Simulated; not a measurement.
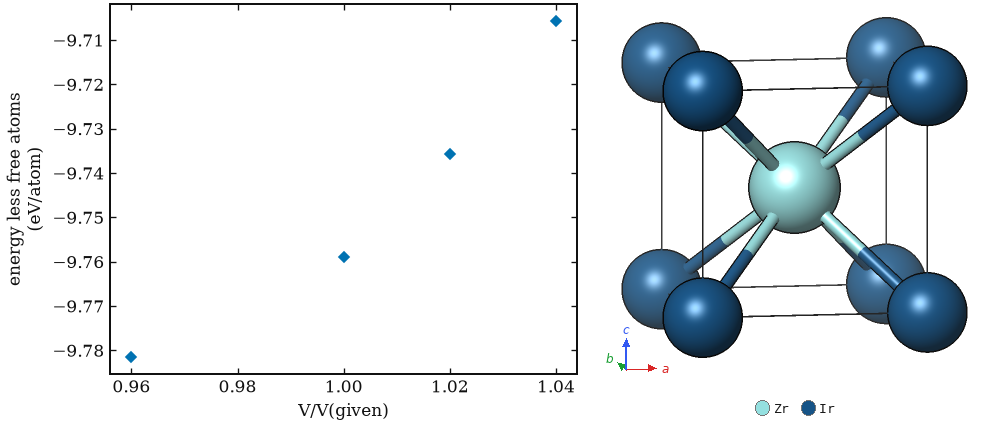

The plot gives the computed energy less free atoms against V/V(given) for ZrIr, space group Pm-3m (No. 221). The conventional cell is drawn beside the plot.

Cell as given: a = 3.317 Å, b = 3.317 Å, c = 3.317 Å, α = 90.00°, β = 90.00°, γ = 90.00°; 2 atoms.

Method: periodic Kohn-Sham DFT of a crystal at fixed atoms, scaled to the stated factor times the given cell, energy less spherical unpolarised free atoms. Level: PBEsol.

- method: all-electron LAPW
- relativity: scalar
- k mesh: 12×12×12
- occupations: Fermi–Dirac
- smearing width: 0.05 eV
- basis error target: 1 (meV/atom)
- nucleus: Gaussian

V(given) is 18.25 Å³/atom.

The point at V/V(given) 0.98 is left out of the plot. What does the calculation give there?

```tsv
V/V(given)	energy less free atoms (eV/atom)
0.98	-9.7745
```

Limits of the calculation: no spin-orbit coupling on heavy atoms; the volumes run don't bracket the minimum of the energy, so any equilibrium value is extrapolated.

Timing: 5 timed runs behind this (inputs of 2 atoms) needed 17 to 24 s of wall time each (median 19 s), on one thread (processor not recorded). The program was a development build.
